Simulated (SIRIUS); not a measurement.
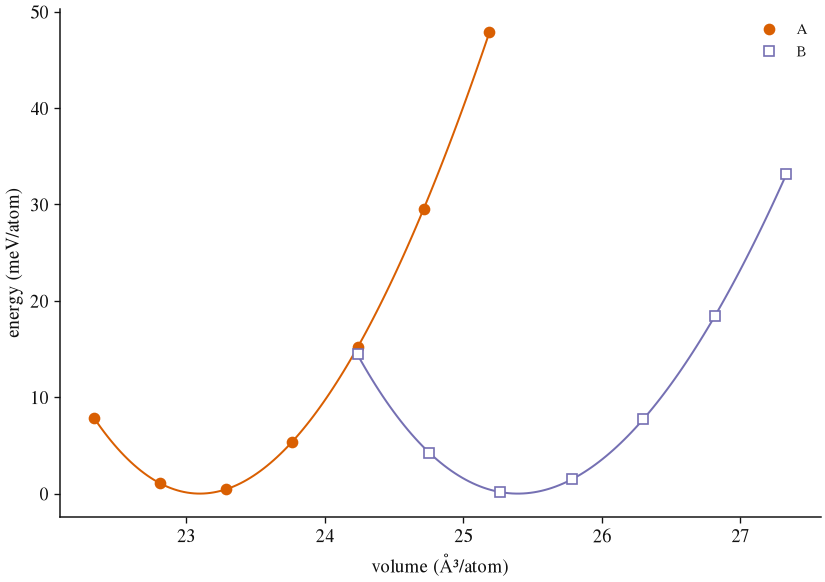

The figure compares two calculations of the energy against volume, each curve from its own zero. The first is for ZrS₂, space group P-3m1 (No. 164).

The cell holds 3 atoms.

Computed with SIRIUS 7.12.0: all-electron LAPW DFT, no spin polarisation; energies at scaled volumes of the given cell, shape and fractions fixed, counted from the fit's minimum, third-order Birch-Murnaghan fit. Level: PBEsol.

```csv
setting,value
k mesh,8×8×5
occupations,Fermi–Dirac
smearing width,0.05 eV
potentials,all electron FP LAPW
program settings,"basis apw+lo standard, gk cutoff 3.58 1/bohr, pw cutoff 20 1/bohr"
```

In the second, S is replaced by Se on all its sites, which gives ZrSe₂ in the same structure.

Which of A and B is the second calculation, and what did the change do?

Answer. B. The equilibrium volume rises from 23.10 to 25.39 Å³/atom (+10 %) and the bulk modulus falls from 94.1 to 81.2 GPa (−14 %).

For both, limits of the calculation: the atomic fractions, and in a volume scan the shape, are frozen while scaling, which makes layered, chain and framework solids too stiff.

V0 and the bulk modulus come from third-order Birch–Murnaghan fits.

Timing: of two timed runs behind this (PBEsol equation of state; inputs of 3 atoms), the shorter needed 27 min of wall time and the longer 33 min, on one thread of Intel Xeon at 2.5 GHz (Skylake/Cascade Lake). The hosts were shared with other jobs, which can slow a run.
